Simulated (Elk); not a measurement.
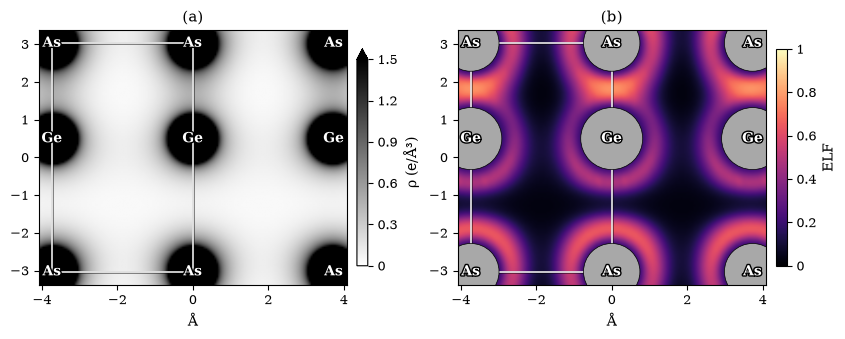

Figure 1: GeAs. (a) electron density; (b) electron localisation function on the (010) plane of the conventional cell. Grey discs cover the atomic cores in the ELF map.

Space group I4mm; a structure from a database of computed crystals, not necessarily the ambient phase.

Method: Elk Kohn-Sham DFT of a periodic cell, PBE, APW+lo converged (Elk 11.2.3 (patched build)).

The calculation treats all electrons.

```xyz
4
Lattice="3.7332 0.0000 0.0000 0.0000 3.7332 0.0000 0.0000 0.0000 6.0581" Properties=species:S:1:pos:R:3 pbc="T T T"
As    0.0000    0.0000    2.5199
As    1.8666    1.8666    5.5489
Ge    0.0000    0.0000    6.0463
Ge    1.8666    1.8666    3.0172
```

Q: What do the fields say about this system?

A: The plane passes through As and Ge nuclei. Ge–As (2.53 Å): ρ is about 0.47 e/Å³ halfway; the ELF peaks at about 0.75 between the atoms. Between the atoms the lowest density in this plane is 0.04 e/Å³.

Timing: a run of the PBE single point behind this (2 atoms in its input) took 2.8 min of wall time on 4 threads of Intel Xeon 6975P-C (Granite Rapids). Launch command: `OMP_NUM_THREADS=4 elk`. The host was shared with other jobs.
